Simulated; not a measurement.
Ga$_{24}$P$_{25}$ (cell with a defect)

Input

```
crystal:
  lattice:
    - [7.7621949439, 0.0, -6.3938253771]
    - [-3.881097472, -6.7222580106, -6.3938253771]
    - [-3.881097472, 6.7222580106, -6.3938253771]
  atoms:
    - { symbol: Ga, position: [0.1666832203, 0.333349887, 1.65536e-05] }
    - { symbol: Ga, position: [0.333349887, 0.5000165536, 0.6666832203] }
    - { symbol: Ga, position: [1.65536e-05, 0.1666832203, 0.333349887] }
    - { symbol: Ga, position: [0.833349887, 0.5000165536, 0.1666832203] }
    - { symbol: Ga, position: [0.5000165536, 0.1666832203, 0.833349887] }
    - { symbol: Ga, position: [0.6666832203, 0.333349887, 0.5000165536] }
    - { symbol: Ga, position: [0.333349887, 1.65536e-05, 0.1666832203] }
    - { symbol: Ga, position: [1.65536e-05, 0.6666832203, 0.833349887] }
    - { symbol: Ga, position: [0.1666832203, 0.833349887, 0.5000165536] }
    - { symbol: Ga, position: [0.6666832203, 0.833349887, 1.65536e-05] }
    - { symbol: Ga, position: [0.833349887, 1.65536e-05, 0.6666832203] }
    - { symbol: Ga, position: [0.5000165536, 0.6666832203, 0.333349887] }
    - { symbol: Ga, position: [0.833349887, 0.1666832203, 1.65536e-05], spin: 0.1 }
    - { symbol: Ga, position: [1.65536e-05, 0.333349887, 0.6666832203] }
    - { symbol: Ga, position: [0.6666832203, 1.65536e-05, 0.333349887] }
    - { symbol: Ga, position: [0.5000165536, 0.333349887, 0.1666832203] }
    - { symbol: Ga, position: [0.1666832203, 1.65536e-05, 0.833349887], spin: 0.1 }
    - { symbol: Ga, position: [0.333349887, 0.1666832203, 0.5000165536] }
    - { symbol: Ga, position: [1.65536e-05, 0.833349887, 0.1666832203], spin: 0.1 }
    - { symbol: Ga, position: [0.6666832203, 0.5000165536, 0.833349887] }
    - { symbol: Ga, position: [0.833349887, 0.6666832203, 0.5000165536] }
    - { symbol: Ga, position: [0.333349887, 0.6666832203, 1.65536e-05] }
    - { symbol: Ga, position: [0.5000165536, 0.833349887, 0.6666832203] }
    - { symbol: Ga, position: [0.1666832203, 0.5000165536, 0.333349887] }
    - { symbol: P, position: [0.0419834464, 0.208650113, 0.8753167797], spin: 0.1 }
    - { symbol: P, position: [0.208650113, 0.3753167797, 0.5419834464] }
    - { symbol: P, position: [0.8753167797, 0.0419834464, 0.208650113], spin: 0.1 }
    - { symbol: P, position: [0.708650113, 0.3753167797, 0.0419834464] }
    - { symbol: P, position: [0.3753167797, 0.0419834464, 0.708650113] }
    - { symbol: P, position: [0.5419834464, 0.208650113, 0.3753167797] }
    - { symbol: P, position: [0.208650113, 0.8753167797, 0.0419834464], spin: 0.1 }
    - { symbol: P, position: [0.8753167797, 0.5419834464, 0.708650113] }
    - { symbol: P, position: [0.0419834464, 0.708650113, 0.3753167797] }
    - { symbol: P, position: [0.5419834464, 0.708650113, 0.8753167797] }
    - { symbol: P, position: [0.708650113, 0.8753167797, 0.5419834464] }
    - { symbol: P, position: [0.3753167797, 0.5419834464, 0.208650113] }
    - { symbol: P, position: [0.0419834464, 0.3753167797, 0.208650113] }
    - { symbol: P, position: [0.208650113, 0.5419834464, 0.8753167797] }
    - { symbol: P, position: [0.8753167797, 0.208650113, 0.5419834464] }
    - { symbol: P, position: [0.708650113, 0.5419834464, 0.3753167797] }
    - { symbol: P, position: [0.3753167797, 0.208650113, 0.0419834464] }
    - { symbol: P, position: [0.5419834464, 0.3753167797, 0.708650113] }
    - { symbol: P, position: [0.208650113, 0.0419834464, 0.3753167797] }
    - { symbol: P, position: [0.8753167797, 0.708650113, 0.0419834464], spin: 0.1 }
    - { symbol: P, position: [0.0419834464, 0.8753167797, 0.708650113], spin: 0.1 }
    - { symbol: P, position: [0.5419834464, 0.8753167797, 0.208650113] }
    - { symbol: P, position: [0.708650113, 0.0419834464, 0.8753167797], spin: 0.1 }
    - { symbol: P, position: [0.3753167797, 0.708650113, 0.5419834464] }
    - { symbol: P, position: [0.9404761905, 0.9404761905, 0.9404761905], spin: 0.1 }
  host:
    lattice:
      - [3.881097472, 0.0, 0.0]
      - [-1.940548736, 3.3611290053, 0.0]
      - [0.0, 0.0, 6.3938253771]
    atoms:
      - { symbol: Ga, position: [0.6666666667, 0.3333333333, 0.4999503391] }
      - { symbol: Ga, position: [0.3333333333, 0.6666666667, -4.96609e-05] }
      - { symbol: P, position: [0.6666666667, 0.3333333333, 0.8740496609] }
      - { symbol: P, position: [0.3333333333, 0.6666666667, 0.3740496609] }
basis:
  ecutwfc: 420
  xc_grid: 2
kpoints:
  mp_grid: { grid: [2, 2, 2], shift: [0.5, 0.5, 0.5] }
hamiltonian:
  xc: pbe
scf:
  occupations: { method: gaussian, width: 0.01 }
output:
  forces: true
  stress: false
  eigenvalues: true
  populations: true
  charged_corrections:
    defect_position: [0.94047619, 0.94047619, 0.94047619]
    epsilon: [[12.175, 0.0, 0.0], [0.0, 12.175, 0.0], [0.0, 0.0, 12.9624]]
  write_density: true
  write_potential: true
  elf: true
  volumetric_format: npy
magnetization:
  spin_polarized: true
relax:
  adjacent_minimum: "off"
  f_tol: 0.025
  max_steps: 45
```

Launched as:

```sh
dft run input.yaml --threads 4 --pin off --max-ram 10240MiB --backend cpu --events-out ev --progress --plain --runs-dir out
```

The fields are those of the run's last geometry, not of the input's.

The SCF solution may not be the lowest one; spin-polarised.

Theory: DFT PBE, scalar-relativistic, plane waves, PAW.

In a PAW calculation such maps are meaningful between the atoms, not at the nuclei.

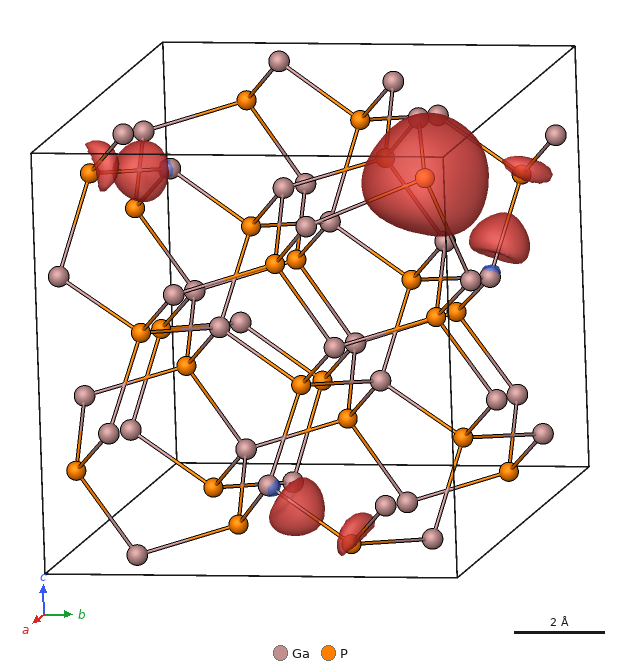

Figure 1. Isosurfaces of the spin density at +0.03 (red) and −0.03 e/Å³ (blue), seen slightly off an axis. Sticks mark near contacts.

> Which atoms carry the moments, and with what signs?

The largest spin moments sit on P: +0.7 μB in one cell of 49 atoms, with smaller moments on other sites: Ga (up to +0.05 μB) and P (up to +0.06 μB): with much of the spin spread outside that site. The cell of the calculation (49 atoms) carries 2.9 μB of net spin moment.

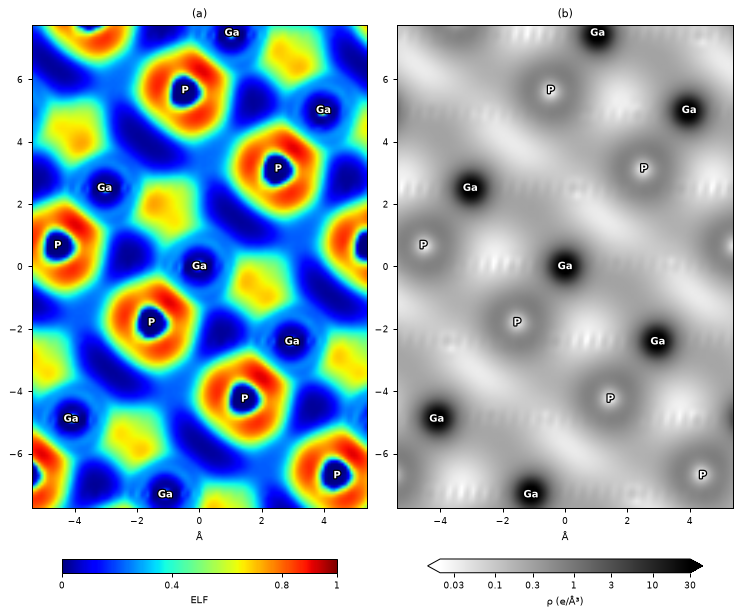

Figure 2. (a) electron localisation function; (b) valence electron density on the (11̄0) plane of the calculation cell.

> Describe what can be read from this map.

- Atoms in the plane: Ga and P.
- Ga–P (2.38 Å): the density is about 0.53 e/Å³ at the midpoint; the ELF peaks at about 0.90 in the valence shell of P, 0.9 Å from its nucleus, and is about 0.75 at the midpoint.
- Ga–P (2.39 Å): ρ at the midpoint is about 0.52 e/Å³; the ELF peaks at about 0.90 in the valence shell of P, 0.9 Å from its nucleus, and is about 0.75 at the midpoint.
- Between the atoms the lowest density in this plane is 0.02 e/Å³.
- The features right at Ga lie inside the PAW spheres, where the map follows smoothed inner orbitals and isn't to be read closely.
